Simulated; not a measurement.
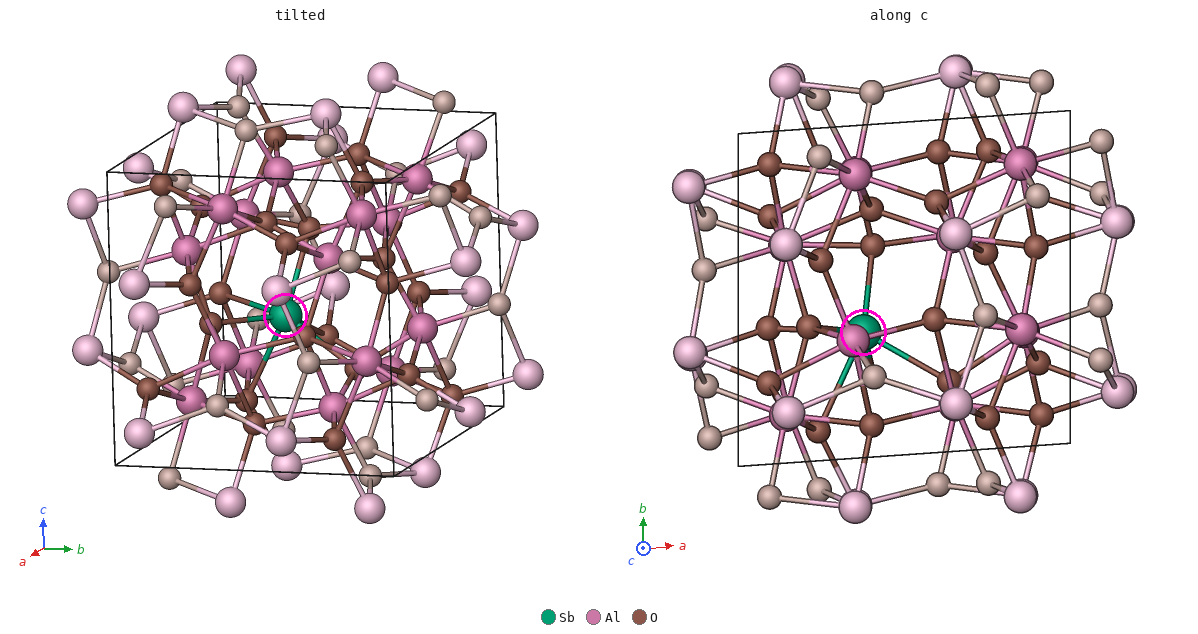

Shown here is a ball-and-stick view of the crystal, taken slightly off an axis and along the c axis. Thin lines show the simulation cell, with boundary atoms drawn in all their periodic places. Atoms outside the box are added where they are bonded to one inside, in fainter colours.

Unit-cell dimensions: a = 7.00 Å, b = 7.00 Å, c = 7.00 Å, α = 85.72°, β = 85.72°, γ = 85.72°.

The composition is Al₁₅SbO₂₄.

> What lattice type does the structure have?

Rhombohedral (trigonal R) lattice; the crystal system is trigonal.

> One atom is circled. What is it, and what surrounds it?

It is the only antimony atom in the cell, bonded to six O at about 2.1 to 2.3 Å.

> What is the coordination of Al?

Each Al has six O in a distorted octahedral arrangement at about 1.8 to 2.0 Å. Not all metal-metal contacts are counted.

> Is the bonded network molecular, chain-like, layered or three-dimensional?

The bonds build a three-dimensional framework.

> How highly coordinated are the atoms?

The sticks give these coordination numbers: O 4. Not all metal-metal contacts are counted.

Starting structure: a structure as deposited in the Crystallography Open Database, repeated into a supercell with a point defect put in. The atoms were relaxed in a fixed cell with DFT, PBE, plane-wave PAW, scalar-relativistic.

At this level of theory the cell isn't at rest (compressed, at 18 GPa), so its distances can differ from those at equilibrium, the more so the softer the solid.

Timing: the run behind this (40 atoms in its input) needed 3.5 min on one thread of Arm Neoverse V1, with a peak memory of 0.8 GiB. Command: `dft run input.yaml --threads 1 --pin off --max-ram 3072MiB --backend cpu --events-out ev --progress --plain --runs-dir out`. The host was shared with other jobs. The program was a development build.
